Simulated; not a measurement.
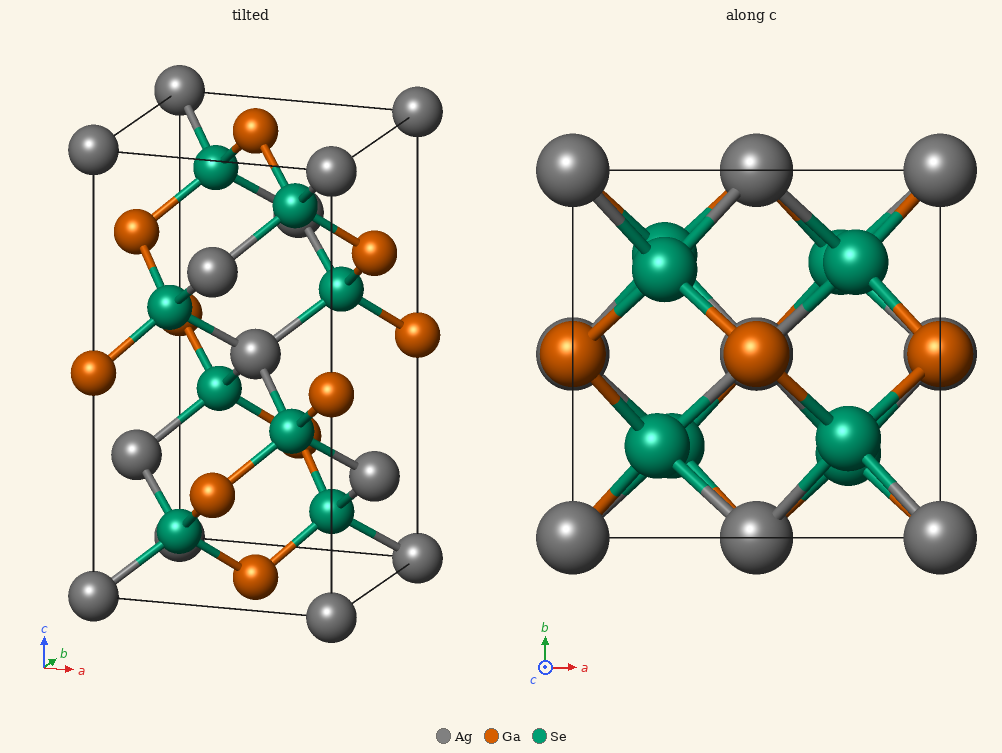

This ball-and-stick model is shown slightly off an axis and along the c axis. The conventional unit cell is outlined; an atom on or near a face, edge or corner is repeated at each equivalent position.

Lattice: a = 5.973 Å, b = 5.973 Å, c = 10.880 Å, α = 90.00°, β = 90.00°, γ = 90.00°.

The composition is GaAgSe₂.

Q: Which of the Bravais lattices applies?

A: Body-centred tetragonal.

Q: Which of the 230 space groups is it?

A: I-42d (No. 122), with Ag on 4a, Ga on 4b and Se on 8d.

Q: Name the structure type.

A: Chalcopyrite.

Q: What are the neighbours of Ag?

A: Each Ag has four Se in a distorted tetrahedral arrangement at about 2.6 Å.

Q: In how many dimensions do the bonds extend?

A: The bonds build a three-dimensional framework.

The model is a structure as deposited in the Crystallography Open Database; its atoms and cell weren't optimised. It went into a calculation with the program.

Run time: the run behind this (8 atoms in its input) needed 2.7 min of wall time on one thread (processor not recorded). The program was a development build.
